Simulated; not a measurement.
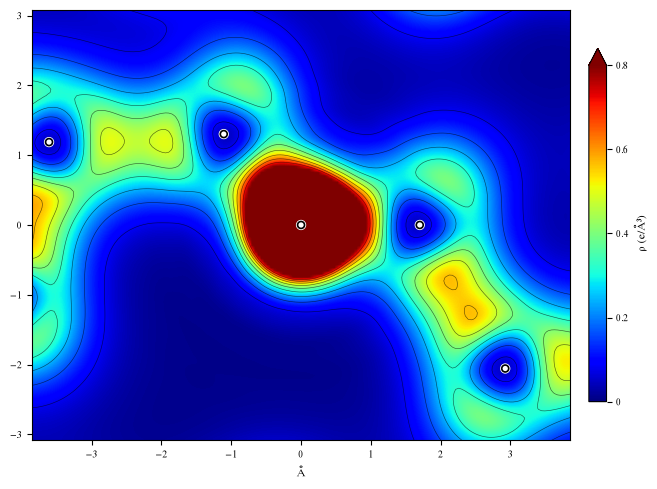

A point defect in Si, in a 32-site supercell (relaxed): valence pseudo-density, on a plane through the defect site (centre) and two of its neighbours; periodic copies of the defect may show near the edges. Circles mark nuclei.

Host space group P6_3/mmc; k mesh 3×3×1, Gaussian smearing of 0.05 eV; spin-polarised. Periodic copies of the defect are only 7.6 Å apart, so its states may overlap. The defect started at one place with small seeded moments; other sites and spin states weren't tried.

Method: DFT PBE, scalar-relativistic, plane waves, PAW.

Which defect is it: interstitial Li, O on a silicon site or a silicon vacancy?

Answer. O on a silicon site: the site holds an atom whose density differs from that of its host twins. Counted by group (filled d shells left out), the cell holds 2 valence electrons more than the perfect one, and no moment.

Cost: 3 timed runs behind this (inputs of 32 atoms) took 2.4 s to 3.8 min of wall time each, on 4 threads of Arm Neoverse V2. The machines were shared with other jobs. The program was a development build.
